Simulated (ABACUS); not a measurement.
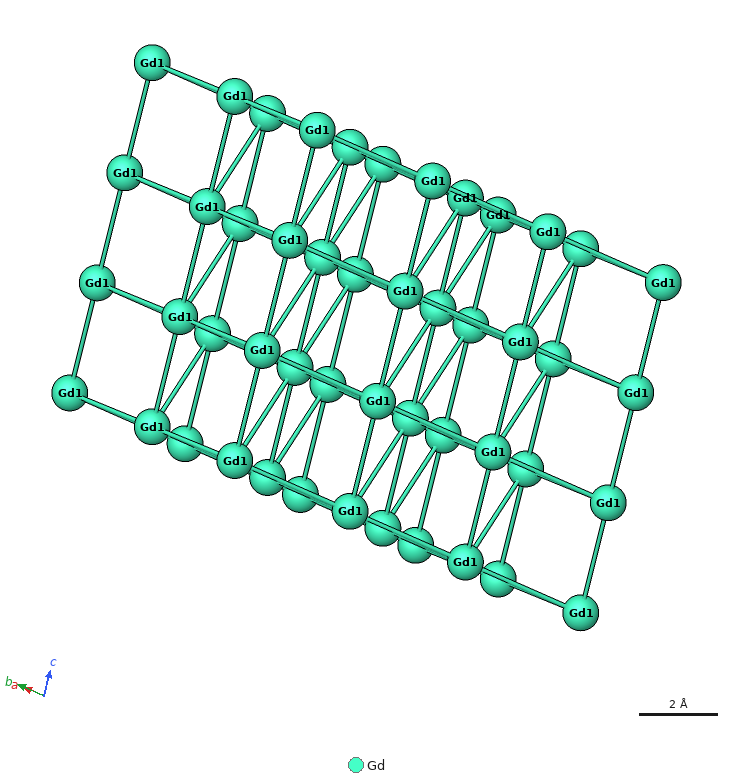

Figure 1. The structure (ball-and-stick view of the cell of the calculation, repeated 2 × 3 × 3, seen at an oblique angle; atoms are numbered from 1 in the order of the input). Near neighbours in the crystal (not all of them lie inside the picture): Gd has 8 Gd at 3.48 Å.

Single-point calculation at one volume of an equation of state of Gd

System: Gd (Im-3m, 1 atom in the cell).
Method: Kohn-Sham DFT of a periodic cell, PBE, PseudoDojo NC SR 0.4.1 PBE standard, lanthanides 3+ (f in core), no spin polarisation (ABACUS 3.10.1).

The structure derives from an entry of the Crystallography Open Database. It belongs to a series of runs on one base structure; here: volume scaled by 0.98.

## Log
```
ABACUS v3.10.1

               Atomic-orbital Based Ab-initio Computation at UStc

 ------------------------------------------------------------------------------------

 READING GENERAL INFORMATION
                           global_out_dir = OUT.Gd/
                           global_in_card = INPUT
                               pseudo_dir = ./
                              orbital_dir =
                                    DSIZE = 4
                                    GSIZE = 1

 READING UNITCELL INFORMATION
                                    ntype = 1
                  lattice constant (Bohr) = 7.60202
              lattice constant (Angstrom) = 4.02282

 READING ATOM TYPE 1
                               atom label = Gd
                      L=0, number of zeta = 1
                      L=1, number of zeta = 1
                      L=2, number of zeta = 1
             number of atom for this type = 1

                        TOTAL ATOM NUMBER = 1
DIRECT COORDINATES
    atom                   x                   y                   z     mag                  vx                  vy                  vz
taud_Gd1            0.0000000000        0.0000000000        0.0000000000  0.0000        0.0000000000        0.0000000000        0.0000000000

                          Volume (Bohr^3) = 219.663
                             Volume (A^3) = 32.5507

 Lattice vectors: (Cartesian coordinate: in unit of a_0)
                 +0.5                +0.5                +0.5
                 -0.5                +0.5                +0.5
                 -0.5                -0.5                +0.5
 Reciprocal vectors: (Cartesian coordinate: in unit of 2 pi/a_0)
                   +1                  -0                  +1
                   -1                  +1                  -0
                   +0                  -1                  +1
 The esolver type has been set to : ksdft_pw

                PAO radial cut off (Bohr) = 10

 Read in pseudopotential file is Gd.upf
                     pseudopotential type = NC
          exchange-correlation functional = PBE
                 nonlocal core correction = 1
                        valence electrons = 11
                                     lmax = 3
                           number of zeta = 4
                     number of projectors = 7
                           L of projector = 0
                           L of projector = 0
                           L of projector = 1
                           L of projector = 1
                           L of projector = 2
                           L of projector = 2
                           L of projector = 3
     initial pseudo atomic orbital number = 10

 SETUP THE ELECTRONS NUMBER
            electron number of element Gd = 11
      total electron number of element Gd = 11
            AUTOSET number of electrons:  = 11
                           occupied bands = 6
                                   NBANDS = 10
                                   NLOCAL = 9

%%%%%%%%%%%%%%%%%%%%%%%%%%%%%%%%%%%%%%%%%%%%%%%%%%%%%%%%%%%%%%%%%%%%%%%%%%%%%%%%%%%%%%%%%%%%%%%%%%%%%%%%%%
 Warning: the number of valence electrons in pseudopotential > 10 for Gd: [Xe] 4f7 5d1 6s2
 Pseudopotentials with additional electrons can yield (more) accurate outcomes, but may be less efficient.
 If you're confident that your chosen pseudopotential is appropriate, you can safely ignore this warning.
%%%%%%%%%%%%%%%%%%%%%%%%%%%%%%%%%%%%%%%%%%%%%%%%%%%%%%%%%%%%%%%%%%%%%%%%%%%%%%%%%%%%%%%%%%%%%%%%%%%%%%%%%%

 SETUP THE PLANE WAVE BASIS
 energy cutoff for charge/potential (unit:Ry) = 208
            fft grid for charge/potential = [ 32, 32, 32 ]
                        fft grid division = [ 1, 1, 1 ]
        big fft grid for charge/potential = [ 32, 32, 32 ]
                                     nbxx = 32768
                                     nrxx = 32768

 SETUP PLANE WAVES FOR CHARGE/POTENTIAL
                    number of plane waves = 11057
                         number of sticks = 677

 PARALLEL PW FOR CHARGE/POTENTIAL
     PROC   COLUMNS(POT)             PW
        1            677          11057
 --------------- sum -------------------
        1            677          11057
                            number of |g| = 142
                                  max |g| = 304
                                  min |g| = 0

----------- Double Check Mixing Parameters Begin ------------
mixing_type: broyden
mixing_beta: 0.7
mixing_gg0: 1
mixing_gg0_min: 0.1
mixing_ndim: 8
----------- Double Check Mixing Parameters End ------------

 LATTICE VECTORS: (CARTESIAN COORDINATE: IN UNIT OF A0)
                 +0.5                +0.5                +0.5
                 -0.5                +0.5                +0.5
                 -0.5                -0.5                +0.5
                       right hand lattice = 1
                                   NORM_A = 0.866025
                                   NORM_B = 0.866025
                                   NORM_C = 0.866025
                           ALPHA (DEGREE) = 70.5288
                           BETA  (DEGREE) = 109.471
                           GAMMA (DEGREE) = 70.5288

 The lattice vectors have been changed (STRU_SIMPLE.cif)

(for optimal symmetric configuration:)
                             BRAVAIS TYPE = 2
                     BRAVAIS LATTICE NAME = 02. Cubic I (body-centered)
                                    ibrav = 2
                                    IBRAV = 2
                                  BRAVAIS = BODY CENTERED CUBIC
                       LATTICE CONSTANT A = 1
Original cell was already a primitive cell.
                        ROTATION MATRICES = 48
              PURE POINT GROUP OPERATIONS = 48
                   SPACE GROUP OPERATIONS = 48
                              POINT GROUP = O_h
               POINT GROUP IN SPACE GROUP = O_h

 SETUP K-POINTS
                                    nspin = 1
                   Input type of k points = Monkhorst-Pack(Gamma)
                                   nkstot = 216
                       right hand lattice = 1
(for reciprocal lattice: )
                             BRAVAIS TYPE = 3
                     BRAVAIS LATTICE NAME = 03. Cubic F (face-centered)
                                    ibrav = 3
                       right hand lattice = 1
(for k-lattice: )
                             BRAVAIS TYPE = 3
                     BRAVAIS LATTICE NAME = 03. Cubic F (face-centered)
                                    ibrav = 3
                       right hand lattice = 1
                        ROTATION MATRICES = 48
                               nkstot_ibz = 16
K-POINTS REDUCTION ACCORDING TO SYMMETRY
     IBZ    DIRECT_X    DIRECT_Y    DIRECT_Z  WEIGHT  ibz2bz
       1  0.00000000  0.00000000  0.00000000  0.0046       0
       2  0.16666667  0.16666667  0.00000000  0.0556       1
       3  0.33333333  0.33333333  0.00000000  0.0556       2
       4  0.50000000  0.50000000  0.00000000  0.0278       3
       5  0.16666667  0.33333333  0.16666667  0.1111       8
       6  0.33333333  0.50000000  0.16666667  0.2222       9
       7  0.33333333 -0.33333333  0.33333333  0.0370      16
       8  0.16666667  0.16666667  0.16666667  0.0278      43
       9  0.33333333  0.33333333  0.16666667  0.1111      44
      10  0.50000000  0.50000000  0.16666667  0.0556      45
      11  0.33333333  0.50000000  0.33333333  0.1111      51
      12  0.16666667  0.50000000  0.16666667  0.0370      55
      13  0.33333333 -0.16666667  0.33333333  0.0556      61
      14  0.33333333  0.33333333  0.33333333  0.0278      86
      15  0.50000000  0.50000000  0.33333333  0.0556      87
      16  0.50000000  0.50000000  0.50000000  0.0046     129

                               nkstot now = 16
[... K-POINTS DIRECT COORDINATES: 16 rows ...]

           k-point number in this process = 4
       minimum distributed K point number = 4
[... stars of the k points ...]

[... K-POINTS CARTESIAN COORDINATES: 4 rows ...]

[... K-POINTS DIRECT COORDINATES: 4 rows ...]

 SETUP PLANE WAVES FOR WAVE FUNCTIONS
     energy cutoff for wavefunc (unit:Ry) = 52
              fft grid for wave functions = [ 32, 32, 32 ]
                    number of plane waves = 1745
                         number of sticks = 201

 PARALLEL PW FOR WAVE FUNCTIONS
     PROC   COLUMNS(POT)             PW
        1            201           1745
 --------------- sum -------------------
        1            201           1745

 SETUP NONLOCAL PSEUDOPOTENTIALS IN PLANE WAVE BASIS
 Gd non-local projectors:
 projector 1 L=0
 projector 2 L=0
 projector 3 L=1
 projector 4 L=1
 projector 5 L=2
 projector 6 L=2
 projector 7 L=3
      TOTAL NUMBER OF NONLOCAL PROJECTORS = 25

 Init Non-Local PseudoPotential table :
 Init Non-Local-Pseudopotential done.

                                     npwx = 1433

 Make real space PAO into reciprocal space.
       max mesh points in Pseudopotential = 1001
     dq(describe PAO in reciprocal space) = 0.01
                                    max q = 870

 number of pseudo atomic orbitals for Gd is 4
WARNING: norm of atomic wavefunction # 3 of atomic type Gd is 0.999494, renormalized
WARNING: norm of atomic wavefunction # 4 of atomic type Gd is 0.999103, renormalized

 -------------------------------------------
 SELF-CONSISTENT
 -------------------------------------------
                                 init_chg = atomic

 PW ALGORITHM --------------- ION=   1  ELEC=   1--------------------------------
 Notice: Threshold on eigenvalues was too large.
 hsover_error=0.11 > DRHO=0.00212367
 Origin diag ethr = 0.01
 New diag ethr = 1.93061e-05

 Density error is 0.00290848530917
                          Error Threshold = 1.93060534702e-05
----------------------------------------------------------
     Energy           Rydberg                 eV
----------------------------------------------------------
 E_KohnSham     -83.2020270090       -1132.0216524725
 E_Harris       -83.4318837587       -1135.1490139925
 E_Fermi        0.7808226816         10.6236375968
----------------------------------------------------------

 PW ALGORITHM --------------- ION=   1  ELEC=   2--------------------------------

 Density error is 0.000165850895878
                          Error Threshold = 2.64407755379e-05
----------------------------------------------------------
     Energy           Rydberg                 eV
----------------------------------------------------------
 E_KohnSham     -83.2023642466       -1132.0262408252
 E_Harris       -83.2379703522       -1132.5106867450
 E_Fermi        0.7766315999         10.5666150054
----------------------------------------------------------

 PW ALGORITHM --------------- ION=   1  ELEC=   3--------------------------------

 Density error is 9.90995456573e-06
                          Error Threshold = 1.50773541708e-06
----------------------------------------------------------
     Energy           Rydberg                 eV
----------------------------------------------------------
 E_KohnSham     -83.2023886822       -1132.0265732891
 E_Harris       -83.2009771967       -1132.0073690428
 E_Fermi        0.7759246129         10.5569959533
----------------------------------------------------------

 PW ALGORITHM --------------- ION=   1  ELEC=   4--------------------------------

 Density error is 2.23075187593e-07
                          Error Threshold = 9.00904960521e-08
----------------------------------------------------------
     Energy           Rydberg                 eV
----------------------------------------------------------
 E_KohnSham     -83.2023895950       -1132.0265857081
 E_Harris       -83.2043326868       -1132.0530228279
 E_Fermi        0.7760049576         10.5580890993
----------------------------------------------------------

 PW ALGORITHM --------------- ION=   1  ELEC=   5--------------------------------

 Density error is 4.83570710273e-09
                          Error Threshold = 2.02795625085e-09
----------------------------------------------------------
     Energy           Rydberg                 eV
----------------------------------------------------------
 E_KohnSham     -83.2023896880       -1132.0265869736
 E_KS(sigma->0) -83.2013696674       -1132.0127088806
 E_Harris       -83.2025673630       -1132.0290043655
 E_band         -7.9669633188        -108.3960968924
 E_one_elec     -15.5438947261       -211.4855373866
 E_Hartree      10.8856073598        148.1062862842
 E_xc           -20.6170629363       -280.5095319590
 E_Ewald        -57.9249993441       -788.1100477264
 E_entropy(-TS) -0.0020400413        -0.0277561858
 E_descf        0.0000000000         0.0000000000
 E_exx          0.0000000000         0.0000000000
 E_Fermi        0.7759661792         10.5575614930
----------------------------------------------------------

 charge density convergence is achieved
 final etot is -1132.026587 eV
 EFERMI = 10.557561493 eV

 STATE ENERGY(eV) AND OCCUPATIONS    NSPIN == 1
 1/4 kpoint (Cartesian) = 0.0000 0.0000 0.0000 (1433 pws)
       1       -33.8159     0.00925926
       2       -11.0716     0.00925926
       3       -11.0716     0.00925926
       4       -11.0716     0.00925926
       5        5.68947     0.00925926
       6        12.1733    8.55494e-17
       7        12.1733    8.55494e-17
       8        12.1733    8.55494e-17
       9        14.3809    5.72050e-36
      10        14.3809    5.72050e-36

 2/4 kpoint (Cartesian) = 0.0000 0.16667 0.16667 (1407 pws)
       1       -33.7967       0.111111
       2       -11.2781       0.111111
       3       -11.1355       0.111111
       4       -11.0729       0.111111
       5        6.46431       0.111111
       6        11.6540    3.32756e-11
       7        11.8133    1.37701e-12
       8        12.9924    7.88698e-23
       9        13.8908    1.24085e-30
      10        14.3993    4.75110e-35

 3/4 kpoint (Cartesian) = 0.0000 0.33333 0.33333 (1376 pws)
       1       -33.7580       0.111111
       2       -11.6657       0.111111
       3       -11.2599       0.111111
       4       -11.0757       0.111111
       5        7.94879       0.111111
       6        10.8431    0.000366270
       7        11.2335    1.49616e-07
       8        14.2536    8.75250e-34
       9        14.7194    7.87528e-38
      10        15.2141    3.97729e-42

 4/4 kpoint (Cartesian) = 0.0000 0.50000 0.50000 (1376 pws)
       1       -33.7385      0.0555556
       2       -11.8484      0.0555556
       3       -11.3206      0.0555556
       4       -11.0771      0.0555556
       5        8.32149      0.0555556
       6        10.5082      0.0404851
       7        11.9685    3.08388e-14
       8        14.3273    1.00296e-34
       9        15.1211    1.27803e-41
      10        17.2096    9.23661e-60

------------------------------------------------------------------------------------------
 TOTAL-FORCE (eV/Angstrom)
------------------------------------------------------------------------------------------
                       Gd1         0.0000000000         0.0000000000         0.0000000000
------------------------------------------------------------------------------------------

----------------------------------------------------------------
 TOTAL-STRESS (KBAR)
----------------------------------------------------------------
        -2.3483831788         0.0000000000         0.0000000000
         0.0000000000        -2.3483831788         0.0000000000
         0.0000000000         0.0000000000        -2.3483831788
----------------------------------------------------------------
 TOTAL-PRESSURE: -2.348383 KBAR

 --------------------------------------------
 !FINAL_ETOT_IS -1132.0265869735517299 eV
 --------------------------------------------
```

## Standard output
```
ABACUS v3.10.1

               Atomic-orbital Based Ab-initio Computation at UStc

%%%%%%%%%%%%%%%%%%%%%%%%%%%%%%%%%%%%%%%%%%%%%%%%%%%%%%%%%%%%%%%%%%%%%%%%%%%%%%%%%%%%%%%%%%%%%%%%%%%%%%%%%
 Warning: the number of valence electrons in pseudopotential > 10 for Gd: [Xe] 4f7 5d1 6s2
 Pseudopotentials with additional electrons can yield (more) accurate outcomes, but may be less efficient.
 If you're confident that your chosen pseudopotential is appropriate, you can safely ignore this warning.
%%%%%%%%%%%%%%%%%%%%%%%%%%%%%%%%%%%%%%%%%%%%%%%%%%%%%%%%%%%%%%%%%%%%%%%%%%%%%%%%%%%%%%%%%%%%%%%%%%%%%%%%%

 UNIFORM GRID DIM        : 32 * 32 * 32
 UNIFORM GRID DIM(BIG)   : 32 * 32 * 32
 ---------------------------------------------------------
 Self-consistent calculations for electrons
 ---------------------------------------------------------
 SPIN    KPOINTS         PROCESSORS  THREADS
 1       16              4           4
 ---------------------------------------------------------
 Use plane wave basis
 ---------------------------------------------------------
 ELEMENT NATOM       XC
 Gd      1
 ---------------------------------------------------------
 Initial plane wave basis and FFT box
 ---------------------------------------------------------
 -------------------------------------------
 SELF-CONSISTENT :
 -------------------------------------------
 START CHARGE      : atomic
 ITER       ETOT/eV          EDIFF/eV         DRHO     TIME/s
 DA1     -1.13202165e+03   0.00000000e+00   2.9085e-03   0.13
 DA2     -1.13202624e+03  -4.58835268e-03   1.6585e-04   0.06
 DA3     -1.13202657e+03  -3.32463963e-04   9.9100e-06   0.07
 DA4     -1.13202659e+03  -1.24189537e-05   2.2308e-07   0.07
 DA5     -1.13202659e+03  -1.26547276e-06   4.8357e-09   0.07
----------------------------------------------------------------
 TOTAL-STRESS (KBAR)
----------------------------------------------------------------
        -2.3483831788         0.0000000000         0.0000000000
         0.0000000000        -2.3483831788         0.0000000000
         0.0000000000         0.0000000000        -2.3483831788
----------------------------------------------------------------
 TOTAL-PRESSURE: -2.348383 KBAR
```

The run was set up as follows.

## Input
```
INPUT_PARAMETERS
suffix              Gd
calculation         scf
basis_type          pw
pseudo_dir          ./
latname             bcc
symmetry            1
dft_functional      pbe
ecutwfc             52
pseudo_rcut         10
nspin               1
nbands              10
ks_solver           dav
smearing_method     fd
smearing_sigma      0.00367493
scf_thr             1e-08
scf_nmax            100
mixing_type         broyden
mixing_beta         0.7
cal_force           1
cal_stress          1
kpar                4
```

## File STRU
```
ATOMIC_SPECIES
Gd 157.2500 Gd.upf

LATTICE_CONSTANT
7.6020242182

ATOMIC_POSITIONS
Direct

Gd
0.0
1
0.0000000000 0.0000000000 0.0000000000 1 1 1
```

## File KPT
```
K_POINTS
0
Gamma
6 6 6 0 0 0
```

Launch command:
```bash
OMP_NUM_THREADS=1 mpirun -np 4 abacus > log
```

## Results in brief

- outcome: converged
- space group (tolerance 0.01 Å): Im-3m (229)
- electrons treated: 11
- free energy: −1132.0266 eV
- Fermi energy: 10.558 eV
- gap on the k-point mesh: none (metallic)
- pressure: −0.23 GPa
- largest force (length of the vector): under 0.001 eV/Å
- hardware: 4 threads of Intel Xeon (Sapphire Rapids), 64 GiB of memory available, shared host
- wall time: 0.82 s (CPU time 3.1 s)
- peak memory: 0.36 GiB

## Remarks

Points of doubt noted for this run: f electrons in core.
